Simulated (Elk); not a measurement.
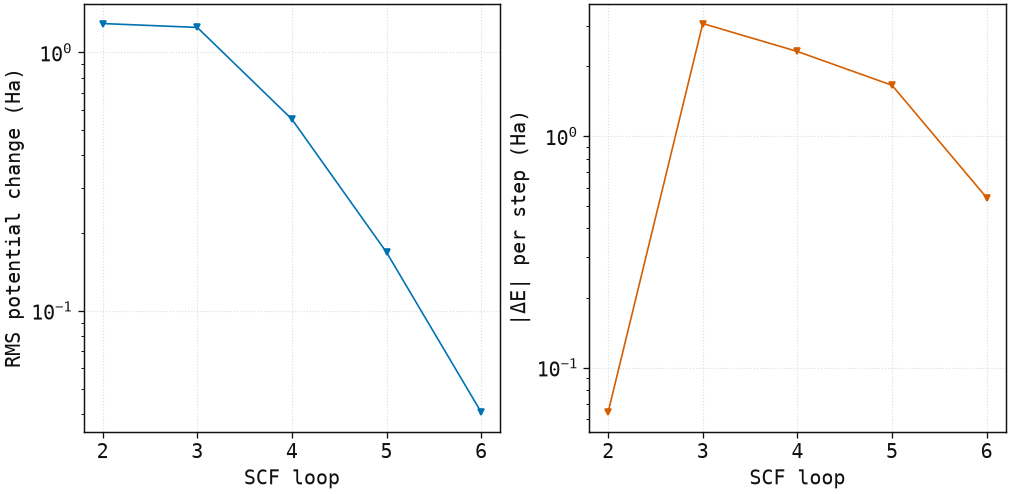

Plot: SCF loops of a calculation: RMS potential change, step-to-step change of the total energy. SiO₂ (I-42d, 6 atoms in the cell; volume scaled by 0.98); Elk, DFT, PBE, all-electron APW+lo, Dirac cores, scalar-relativistic bands; R·Gmax 7.5, smearing of 0.027 eV, 6×6×6 k-mesh. The target for the potential change is 10⁻⁶ Ha, and the program also tests an averaged energy change.

It was still iterating, at step 6, when the time limit ended it. The potential change is still falling at the last step (down to 0.04). The potential change starts near 1.3 and ends near 0.04 Ha.

The Elk run behind this (6 atoms in its input) was stopped at its time limit after 17 min of wall time on 2 threads of Intel Xeon Platinum 8259CL (Skylake/Cascade Lake). The host was shared with other jobs, which can slow a run.
